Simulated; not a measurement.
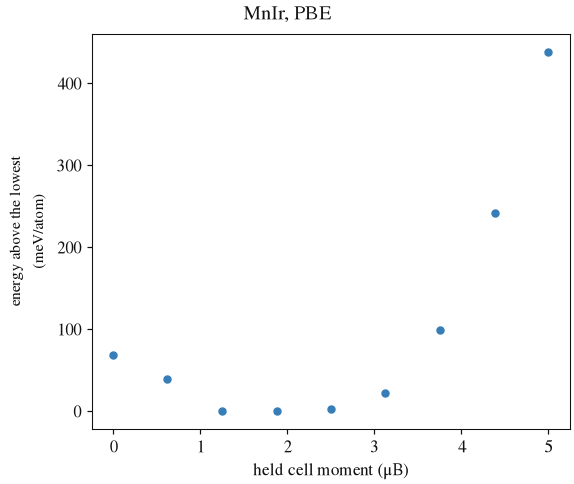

The figure shows the energy above the lowest against held cell moment for MnIr, space group P4/mmm (No. 123).

Structure:
```
CELL_PARAMETERS angstrom
2.72590 0.00000 0.00000
0.00000 2.72590 0.00000
0.00000 0.00000 3.64300
ATOMIC_POSITIONS crystal
Mn 0.50000 0.50000 0.50000
Ir 0.00000 0.00000 0.00000
```

How it was computed, with an electronic-structure code: fixed-spin-moment curve at fixed atoms: the total collinear moment of the cell is held, energies count from the lowest point of the curve, pressure is positive in compression; plane-wave DFT of a periodic cell. Level: PBE, collinear spin.

- cell charge: 0 e
- exact exchange fraction: 0
- potentials: PAW default
- wave cutoff: 420 eV
- k mesh: 16x16x12
- k shift: none
- occupation rule: Gaussian
- occupation width: 0.1 eV

From this curve and the settings, what does the calculation give for the pressure and largest site moment at the same points?

The pressure rises from −17.3 GPa at held cell moment 0.00 μB to 24.7 GPa at 5.00 μB, and changes sign near 2.63 μB. The largest site moment rises from 0.000 μB at held cell moment 0.00 μB to 3.773 μB at 5.00 μB.

```
held cell moment (μB)  pressure (GPa)  largest site moment (μB)
                 0.00           -17.3                     0.000
                 0.62           -15.1                     0.818
                 1.25           -12.4                     1.426
                 1.88            -8.0                     1.988
                 2.50            -1.3                     2.589
                 3.12             4.7                     2.993
                 3.75            10.3                     3.283
                 4.38            16.9                     3.535
                 5.00            24.7                     3.773
```

Limits of the calculation: one run started without moments.

Run times: 9 timed runs behind this (PBE single point; inputs of 2 atoms) took 6.2 to 20 s of wall time each (median 17 s), on one thread of Intel Xeon 6975P-C (Granite Rapids). Launch command: `dft run input.yaml --threads 1 --pin off --max-ram 2560MiB --backend cpu --events-out ev --progress --plain --runs-dir out`. The hosts were shared, and the program was a development build.
